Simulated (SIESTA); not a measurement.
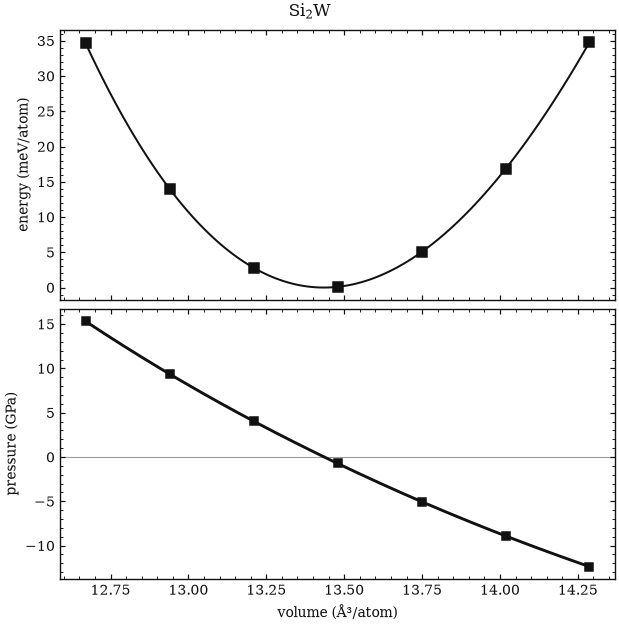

Computed with SIESTA 5.4.2: DFT in numerical atomic orbitals with pseudopotentials, no spin polarisation; energies at scaled volumes of the given cell, shape and fractions fixed, counted from the fit's minimum, third-order Birch-Murnaghan fit. Level: PBEsol.

```csv
setting,value
k mesh,12×12×12
occupations,Fermi–Dirac
smearing width,0.05 eV
potentials,"PseudoDojo 0.4 standard, converted to PSML, two zetas on semicore shells"
program settings,"basis DZP, mesh cutoff 800 Ry"
```

Cell as given: a = 4.527 Å, b = 4.527 Å, c = 4.527 Å, α = 138.42°, β = 138.42°, γ = 60.27°; 3 atoms.

Caption: Energy and pressure against volume for Si₂W, space group I4/mmm (No. 139).

A third-order Birch–Murnaghan fit gives V0 = 13.44 Å³/atom, B0 = 230 GPa and B′ = 4.3. The energy is 34.65 meV/atom at volume 12.67 Å³/atom and 34.80 meV/atom at 14.29 Å³/atom; the lowest computed point is at volume 13.48 Å³/atom (0.11 meV/atom). The pressure falls from 15.32 GPa at volume 12.67 Å³/atom to −12.37 GPa at 14.29 Å³/atom, and changes sign near 13.44 Å³/atom.

Note: mulliken charges mean little with such far-reaching orbitals; short basis over semicore shells; the atomic fractions, and in a volume scan the shape, are frozen while scaling, which makes layered, chain and framework solids too stiff.

Cost: the PBEsol equation of state behind this (3 atoms in its input) took 17 min of wall time on one thread of Arm Neoverse V2. The host was shared with other jobs.
